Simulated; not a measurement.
**LaBi: a changed input and its effect**

System: LaBi (2 atoms in the cell).
Method of run A: DFT, PBE, PAW with the program's default frozen-core files, scalar-relativistic, no spin polarisation.

The structure derives from an entry of the Crystallography Open Database. Text and figures count atoms from 1; the logs count them from 0 in places.

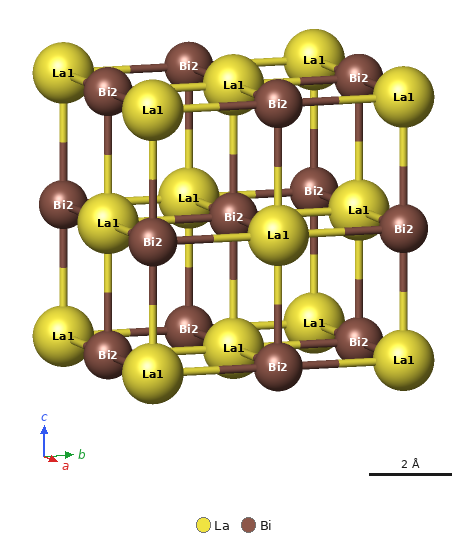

Fig. 1: The structure as given in the input (ball-and-stick view of the cell 4 times as large as that of the calculation, set on its symmetry axes, seen slightly off an axis; atoms are numbered from 1 in the order of the input). Near neighbours in the crystal (not all of them lie inside the picture): La has 6 Bi at 3.28 Å; Bi has 6 La at 3.28 Å.

Input file, run A:
```yaml
crystal:
  lattice:
    - [0.0, 3.2825, 3.2825]
    - [3.2825, 0.0, 3.2825]
    - [3.2825, 3.2825, 0.0]
  atoms:
    - { symbol: La, position: [0.0, 0.0, 0.0] }
    - { symbol: Bi, position: [0.5, 0.5, 0.5] }
kpoints:
  mp_grid: { grid: [11, 11, 11] }
scf:
  occupations: { method: fermi_dirac, width: 0.05 }
hamiltonian:
  xc: pbe
  pseudopotentials: { kind: paw }
output:
  forces: true
  stress: true
relax:
  f_tol: 0.005
  max_steps: 50
  cell: {}
```

Launched with:
```bash
dft run input.yaml --threads 1 --pin off --max-ram 2048MiB --backend cpu --events-out ev --progress --plain --runs-dir out
```

Hardware: 1 thread of Intel Xeon (Granite Rapids), 64 GiB of memory available, shared host.

Output, shortened to warnings, some set-up lines, iterations and results (run A):
```
Basis set: ecut = 420 eV, 1411 PW (Γ), exchange–correlation on 64×64×64 points (8 copies of the dense FFT grid, shifted against one another)
Symmetry: 48 space group operations
k-points: 56 of 1331
Initial density: superposition of atomic densities (neutral atoms: chi_scale 0, normalization atom), corrected by the library's trained network
[...]
SCF iter   1: F=—  HF=-18648.756468 eV  |F-HF|=—  |Δ(HF+E_count)|=         —  Δρ=1.42e-3  dr2=2.72e-3  ethr=1.77e-3  ⟨swp⟩=4.1  Hψ=4000  notcnv=0
SCF iter   2: F=—  HF=-18648.756614 eV  |F-HF|=—  |Δ(HF+E_count)|=   1.46e-4  Δρ=6.71e-4  dr2=5.44e-4  ethr=1.05e-5  ⟨swp⟩=2.1  Hψ=2356  notcnv=0
SCF iter   3: F=—  HF=-18648.756602 eV  |F-HF|=—  |Δ(HF+E_count)|=   1.27e-5  Δρ=2.96e-4  dr2=1.06e-4  ethr=2.09e-6  ⟨swp⟩=2.6  Hψ=1621  notcnv=0
SCF iter   4: F=—  HF=-18648.756604 eV  |F-HF|=—  |Δ(HF+E_count)|=   2.52e-6  Δρ=1.02e-4  dr2=1.32e-5  ethr=4.08e-7  ⟨swp⟩=2.7  Hψ=1637  notcnv=0
SCF iter   5: F=—  HF=-18648.756609 eV  |F-HF|=—  |Δ(HF+E_count)|=   4.94e-6  Δρ=3.33e-5  dr2=1.43e-6  ethr=5.09e-8  ⟨swp⟩=2.8  Hψ=1574  notcnv=0
[... 27 lines ...]
SCF iter   3: F=—  HF=-18648.777805 eV  |F-HF|=—  |Δ(HF+E_count)|=   8.30e-5  Δρ=4.38e-6  dr2=7.68e-10  ethr=7.33e-10  ⟨swp⟩=2.4  Hψ=1642  notcnv=0
SCF iter   4: F=—  HF=-18648.777805 eV  |F-HF|=—  |Δ(HF+E_count)|=   1.45e-7  Δρ=3.47e-7  dr2=2.86e-11  ethr=2.95e-12  ⟨swp⟩=2.0  Hψ=1656  notcnv=0
SCF iter   5: F=-18648.777805 eV  HF=-18648.777805 eV  |F-HF|=3.64e-11  |Δ(HF+E_count)|=  1.71e-10  Δρ=1.09e-7  dr2=4.43e-12  ethr=1.00e-12  ⟨swp⟩=6.2  Hψ=4856  notcnv=0
SCF 5 converged in 5 iterations: F = -18648.777805 eV  dr2 = 4.43e-12
relax step   5: F+E_penalty+E_count = -18648.77780505 eV  Δ(F+E_penalty+E_count) = -2.613e-4 eV  max|allowed force component| = 1.482e-29 eV/Å  Δτ_max = 0.0000 Å  P = +0.001 …
basis re-selected at this cell: Δ(F+E_penalty+E_count) = -2.613e-4 eV, ΔP = -0.002 GPa vs the last step (what re-selecting the basis moved, of the pressure what is left beyond the Pulay correction that the steps carried, after the strain that the cell walked since its last selection, with what the …
SCF converged after 5 iterations
Free energy (F): -18648.777805 eV
Harris-Foulkes:  -18648.777805 eV  (|F-HF|=3.64e-11)
Internal energy: -18648.775906 eV  (E = F + TS)
E sigma→0 (E₀):  -18648.776856 eV
Entropy (-TS):   -0.001899 eV (-0.949 meV/atom)
Fermi energy:    9.773278 eV
--- Per-component energies (eV) ---
  E_band       = -156.526881
  E_kinetic    = 494.583091
  E_local      = -1982.779923  (includes V_loc(G=0)·N_el)
  E_nonlocal   = 653.332982
  E_hartree    = 659.830112
  E_xc         = -289.462430
  E_vxc        = -290.576176  (∫ρ·V_xc dr)
  E_paw        = -16080.750049  (= ΣΔE_a)
  E_vpaw       = -350.746658  (= ΣTr[D̂ρ^β])
  E_aug_tail   = -0.000435  (compensation charges beyond the density's cutoff)
  E_ewald      = -2103.529254
  E_smearing   = -0.001899  (= −TS)
  E_closure    = 0.000000  (closes the sum)
  Σ components = -18648.777805   (vs F -18648.777805, Δ=0.00e0)
--- Forces (eV/Å), atoms counted from 1 ---
  atom   1  La    -0.00000000    -0.00000000    -0.00000000
  atom   2  Bi     0.00000000    -0.00000000    -0.00000000
  max |Σ_I F_I| component: 2.93e-29 eV/Å
--- Stress (GPa, compression-positive) ---
        0.001058      -0.000000      -0.000000
       -0.000000       0.001058      -0.000000
       -0.000000      -0.000000       0.001058
  P = ⅓ Tr σ = 0.0011 GPa (0.011 kbar)
--- Relaxed structure (4 steps of the walk, 4 accepted, 1 SCFs on fresh bases) ---
  F+E_penalty+E_count = -18648.77780505 eV   max|allowed force component| = 1.482e-29 eV/Å   (the final SCF, on the basis selected at the relaxed cell)
  cell:  # Å, volume = 73.8705 Å³
    - [1.5286116098686771e-33, 3.3302766675057636, 3.3302766675057636]
    - [3.3302766675057636, 1.6432574806088276e-33, 3.3302766675057636]
    - [3.3302766675057636, 3.3302766675057636, 7.260905146876216e-34]
  atoms:
    - { symbol: La, position: [-1.2223470070641709e-35, 1.1001123063545853e-35, 1.955755211314791e-35] }
    - { symbol: Bi, position: [0.5, 0.5, 0.5] }
```

For run B the input was changed thus:
```diff
+  mixing: { preconditioner: kerker }
+basis:
+  ecutwfc: "58.8 Ry"
```

How does run B compare with run A?

The free energy of run B is 1.0 meV per atom lower, which comes mainly from the change of cutoff or grids; a solver setting shouldn't move a converged energy. More plane waves can only lower the energy of a fixed Hamiltonian, so the higher cutoff gives the lower value. The SCF takes 28 iterations over all geometry steps against 27. On the same kind of shared host run B took about 2.4 times as long.

Output, shortened to warnings, some set-up lines, iterations and results (run B):
```
Basis set: ecut = 800.0147556320471 eV, 3695 PW (Γ), exchange–correlation on 90×90×90 points (8 copies of the dense FFT grid, shifted against one another)
Symmetry: 48 space group operations
k-points: 56 of 1331
Initial density: superposition of atomic densities (neutral atoms: chi_scale 0, normalization atom), corrected by the library's trained network
[...]
SCF iter   1: F=—  HF=-18648.758091 eV  |F-HF|=—  |Δ(HF+E_count)|=         —  Δρ=1.45e-3  dr2=2.79e-3  ethr=1.77e-3  ⟨swp⟩=4.2  Hψ=4021  notcnv=0
SCF iter   2: F=—  HF=-18648.758645 eV  |F-HF|=—  |Δ(HF+E_count)|=   5.54e-4  Δρ=7.02e-4  dr2=5.49e-4  ethr=1.07e-5  ⟨swp⟩=2.1  Hψ=2358  notcnv=0
SCF iter   3: F=—  HF=-18648.758621 eV  |F-HF|=—  |Δ(HF+E_count)|=   2.40e-5  Δρ=2.98e-4  dr2=1.07e-4  ethr=2.11e-6  ⟨swp⟩=2.7  Hψ=1709  notcnv=0
SCF iter   4: F=—  HF=-18648.758625 eV  |F-HF|=—  |Δ(HF+E_count)|=   3.82e-6  Δρ=1.00e-4  dr2=1.29e-5  ethr=4.10e-7  ⟨swp⟩=2.3  Hψ=1434  notcnv=0
SCF iter   5: F=—  HF=-18648.758643 eV  |F-HF|=—  |Δ(HF+E_count)|=   1.79e-5  Δρ=3.18e-5  dr2=1.42e-6  ethr=4.96e-8  ⟨swp⟩=2.4  Hψ=1578  notcnv=0
[... 28 lines ...]
SCF iter   4: F=—  HF=-18648.779831 eV  |F-HF|=—  |Δ(HF+E_count)|=   1.94e-6  Δρ=4.08e-7  dr2=8.10e-11  ethr=5.45e-12  ⟨swp⟩=2.6  Hψ=1619  notcnv=0
SCF iter   5: F=—  HF=-18648.779831 eV  |F-HF|=—  |Δ(HF+E_count)|=   1.50e-9  Δρ=1.40e-7  dr2=2.79e-11  ethr=1.00e-12  ⟨swp⟩=6.6  Hψ=4824  notcnv=0
SCF iter   6: F=-18648.779831 eV  HF=-18648.779831 eV  |F-HF|=3.64e-12  |Δ(HF+E_count)|=  3.64e-11  Δρ=4.95e-8  dr2=3.48e-12  ethr=1.00e-12  ⟨swp⟩=6.1  Hψ=4270  notcnv=0
SCF 5 converged in 6 iterations: F = -18648.779831 eV  dr2 = 3.48e-12
relax step   5: F+E_penalty+E_count = -18648.77983116 eV  Δ(F+E_penalty+E_count) = -1.695e-5 eV  max|allowed force component| = 3.586e-29 eV/Å  Δτ_max = 0.0000 Å  P = +0.003 …
basis re-selected at this cell: Δ(F+E_penalty+E_count) = -1.695e-5 eV, ΔP = -0.000 GPa vs the last step (what re-selecting the basis moved, of the pressure what is left beyond the Pulay correction that the steps carried, after the strain that the cell walked since its last selection, with what the …
SCF converged after 6 iterations
Free energy (F): -18648.779831 eV
Harris-Foulkes:  -18648.779831 eV  (|F-HF|=3.64e-12)
Internal energy: -18648.777932 eV  (E = F + TS)
E sigma→0 (E₀):  -18648.778882 eV
Entropy (-TS):   -0.001899 eV (-0.949 meV/atom)
Fermi energy:    9.773735 eV
--- Per-component energies (eV) ---
  E_band       = -156.527493
  E_kinetic    = 494.628272
  E_local      = -1982.717746  (includes V_loc(G=0)·N_el)
  E_nonlocal   = 653.265783
  E_hartree    = 659.802484
  E_xc         = -289.476883
  E_vxc        = -290.593459  (∫ρ·V_xc dr)
  E_paw        = -16080.718665  (= ΣΔE_a)
  E_vpaw       = -350.715372  (= ΣTr[D̂ρ^β])
  E_aug_tail   = 0.000009  (compensation charges beyond the density's cutoff)
  E_ewald      = -2103.561187
  E_smearing   = -0.001899  (= −TS)
  E_closure    = 0.000000  (closes the sum)
  Σ components = -18648.779831   (vs F -18648.779831, Δ=0.00e0)
--- Forces (eV/Å), atoms counted from 1 ---
  atom   1  La    -0.00000000     0.00000000    -0.00000000
  atom   2  Bi     0.00000000    -0.00000000     0.00000000
  max |Σ_I F_I| component: 7.13e-29 eV/Å
--- Stress (GPa, compression-positive) ---
        0.003021      -0.000000       0.000000
       -0.000000       0.003021      -0.000000
       -0.000000      -0.000000       0.003021
  P = ⅓ Tr σ = 0.0030 GPa (0.030 kbar)
--- Relaxed structure (4 steps of the walk, 4 accepted, 1 SCFs on fresh bases) ---
  F+E_penalty+E_count = -18648.77983116 eV   max|allowed force component| = 3.586e-29 eV/Å   (the final SCF, on the basis selected at the relaxed cell)
  cell:  # Å, volume = 73.8671 Å³
    - [1.7961186415956957e-33, 3.3302261130299753, 3.3302261130299753]
    - [3.3302261130299753, 1.0190744065791182e-33, 3.3302261130299753]
    - [3.3302261130299753, 3.3302261130299753, -5.4775249353627595e-34]
  atoms:
    - { symbol: La, position: [-1.772403160265199e-35, 1.772403160265199e-35, 1.894637860968114e-35] }
    - { symbol: Bi, position: [0.5, 0.5, 0.5] }
```

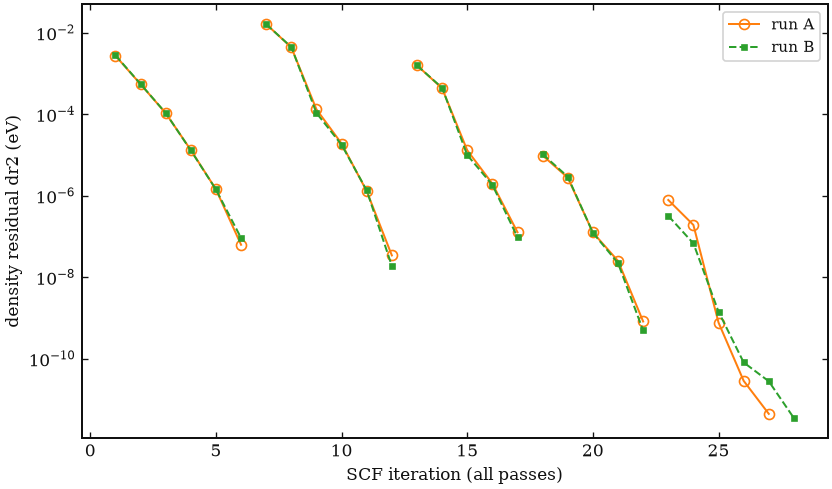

Fig. 2: Convergence of the two runs: density residual dr2 against the SCF iteration. A break in a curve parts two SCF passes. Run A takes 27 iterations in all, and run B takes 28.

The two runs side by side:

```tsv
quantity	run A	run B
outcome	converged	converged
free energy per atom (eV)	−9324.3889	−9324.3899
energy per atom, smearing taken to zero (eV)	−9324.3884	−9324.3894
pressure (GPa)	0.00	0.00
largest force (eV/Å)	0.000	0.000
SCF iterations	27	28
irreducible k-points	56	56
wall time (shared host)	9.3 s	22 s
```

For both runs: Spin–orbit coupling is left out, which matters for Bi.
